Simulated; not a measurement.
System: SrO, space group P6_3mc (No. 186).

Structure:
```xyz
4
Lattice="4.2755 0.0000 0.0000 -2.1377 3.7027 0.0000 0.0000 0.0000 5.1556" Properties=species:S:1:pos:R:3 pbc="T T T"
Sr    0.0000    2.4684    4.8366
Sr    2.1377    1.2342    2.2588
O     0.0000    2.4684    2.2523
O     2.1377    1.2342    4.8301
```

Calculation: all atoms of one element of a crystal moved along a line, all else fixed, by plane-wave density functional theory with PAW datasets, free energies less that of the undisturbed cell; scalar-relativistic. Level: PBEsol, no spin polarisation.

- wave cutoff: 420 eV
- k mesh: 6×6×6
- occupations: Gaussian
- smearing width: 0.05 eV
- k shift: (0, 0, 0) (mesh steps)
- start: as given
- moved element: Sr
- direction: (−0.866, −0.5, −0.00262) (Cartesian unit vector)

What does the calculation give for the energy change against displacement? The displacement takes the values −0.300, −0.225, −0.150, 0.000, 0.075, 0.150, 0.225, 0.300 Å.

The energy rises on both sides of the starting structure, which is therefore the lowest of these points. The energy change is 0.4420 eV/cell at displacement −0.300 Å and 0.4419 eV/cell at 0.300 Å; the lowest computed point is at displacement 0.000 Å (0.0000 eV/cell). The harmonic force constant k (E = k x²/2 near the start) is 8.99 eV/Å².

```
displacement (Å)  energy change (eV/cell)
          -0.300                   0.4420
          -0.225                   0.2393
          -0.150                   0.1034
           0.000                   0.0000
           0.075                   0.0254
           0.150                   0.1034
           0.225                   0.2393
           0.300                   0.4419
```

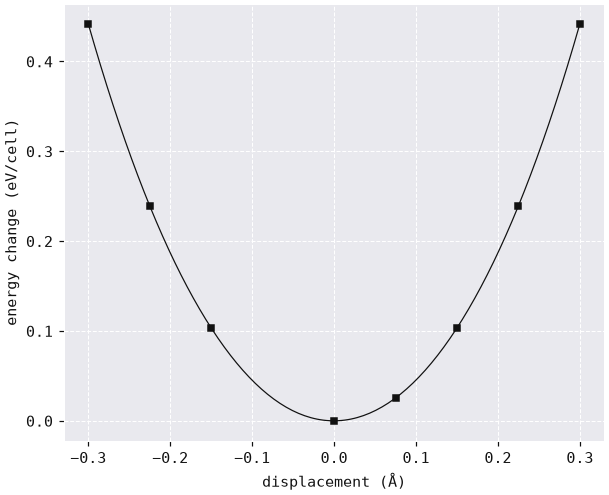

Keep in mind: reference crystal is not relaxed.

Timing: 8 of the runs behind this (PBEsol single point; inputs of 4 atoms) took 4.5 to 14 s of wall time each (median 12 s), on one thread (processor not recorded). The program was a development build.
